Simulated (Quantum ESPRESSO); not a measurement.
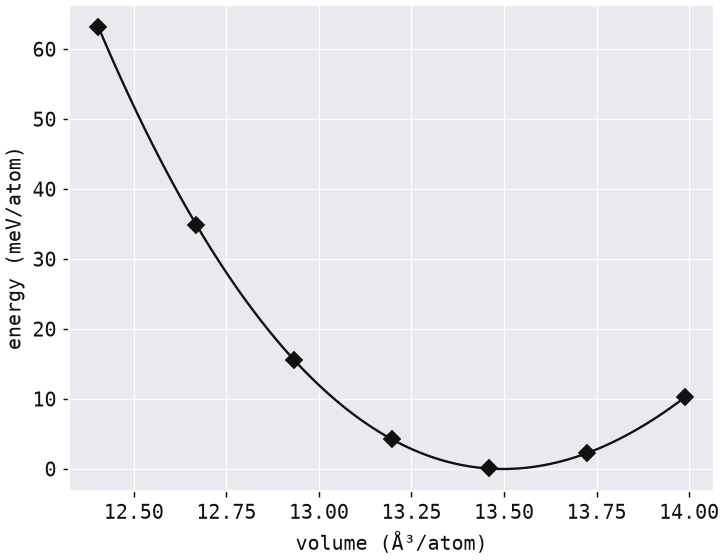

The plot gives the computed energy against volume for AlRh, space group Pm-3m (No. 221).

The given structure:
```cif
data_structure
_symmetry_space_group_name_H-M 'P 1'
_symmetry_Int_Tables_number 1
_cell_length_a 2.9773
_cell_length_b 2.9773
_cell_length_c 2.9773
_cell_angle_alpha 90.000
_cell_angle_beta 90.000
_cell_angle_gamma 90.000
_cell_volume 26.39
loop_
_atom_site_label
_atom_site_type_symbol
_atom_site_fract_x
_atom_site_fract_y
_atom_site_fract_z
_atom_site_occupancy
Rh1 Rh 0.50000 0.50000 0.50000 1
Al1 Al 0.00000 0.00000 0.00000 1
```

Computed with Quantum ESPRESSO 7.5: plane-wave DFT, no spin polarisation; energies at scaled volumes of the given cell, shape and fractions fixed, counted from the fit's minimum, third-order Birch-Murnaghan fit. Level: PBE.

k mesh 9×9×9; occupations Fermi–Dirac; smearing width 0.05 eV; potentials SSSP 1.3 efficiency PBE; wave cutoff 816.3 eV; density cutoff 5987 eV.

This calculation gives: equilibrium volume 13.50 Å³/atom and bulk modulus 196 GPa.

Now Rh is replaced by Ir on all its sites, which gives AlIr in the same structure. The second calculation uses wave cutoff 748.313 eV. How do these quantities change?

The equilibrium volume rises from 13.50 to 13.71 Å³/atom (+1.6 %) and the bulk modulus rises from 196 to 229 GPa (+17 %).

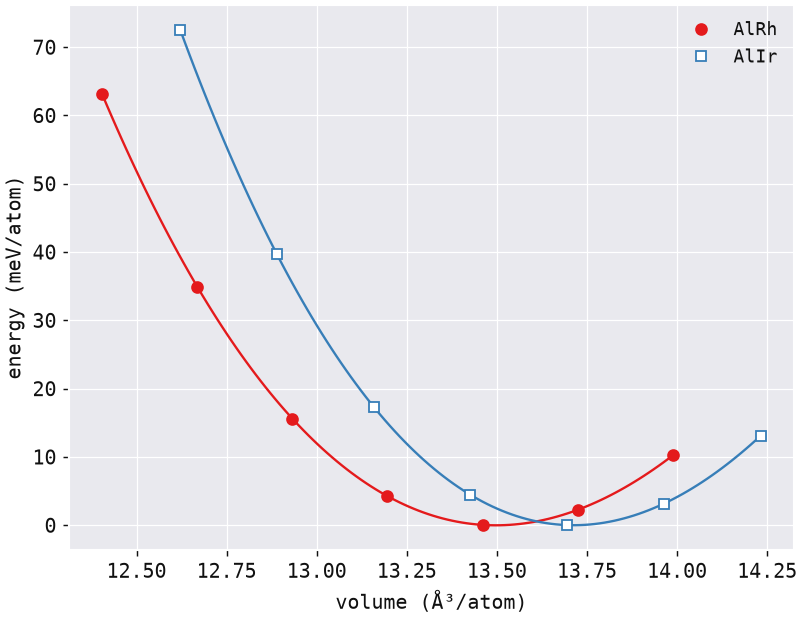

The two results together.

V0 and the bulk modulus come from third-order Birch–Murnaghan fits.

Cost: of two timed runs behind this (PBE equation of state; inputs of 2 atoms), the shorter took 83 s of wall time and the longer 2.3 min, on one thread of Arm Neoverse V1 or Arm Neoverse V2. Launch command: `OMP_NUM_THREADS=1 pw.x -in pw.in > pw.out`. The hosts were shared, so the times are rough.
